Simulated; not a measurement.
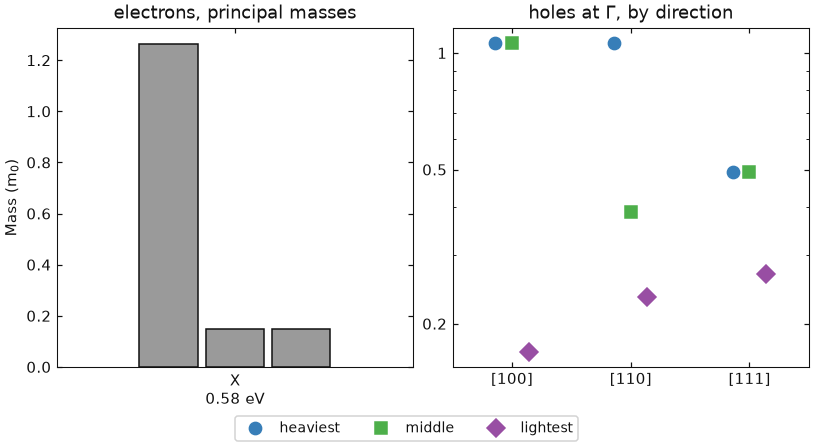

Effective masses at the band extrema of rocksalt YN, space group Fm-3m, 2 atoms in the primitive cell, in a cell relaxed beforehand (cubic a = 4.896 Å), in units of the free-electron mass, from finite differences of the levels. Left, the three principal masses of each conduction valley, with its energy above the valence top; right, the masses of the bands that meet at the valence top.

r2SCAN, built-in PAW set, no spin polarisation, no spin-orbit coupling, 8×8×8 k mesh, 500 eV cutoff.

What are the masses of the lowest valley?

Answer. It lies at X, 0.58 eV above the valence top, with one mass of 1.26 and two of 0.147. Its 3 equivalent valleys give a density-of-states mass N^(2/3) (m1 m2 m3)^(1/3) = 0.626, and averaged over them a conductivity mass 3/(1/m1 + 1/m2 + 1/m3) = 0.208.

How do the hole masses depend on direction?

Answer. Along [100] 1.06, 1.06 and 0.17; along [110] 1.06, 0.389 and 0.234; along [111] 0.493, 0.493 and 0.268.

The PAW data sets were made with another functional. LDA, GGA and most meta-GGA functionals understate gaps. Without spin-orbit coupling the bands that meet at the top aren't the heavy and light holes of experiment. An understated gap makes light masses too light.

Time and hardware: the run behind this (2 atoms in its input, 3 SCF iterations) needed 2.5 s on one thread of Arm Neoverse V2, with a peak memory of 0.29 GiB. Command: `dft run input.yaml --threads 1 --pin off --max-ram 3072MiB --backend cpu --events-out ev --progress --plain --runs-dir out`. The host was shared, and the program was a development build.
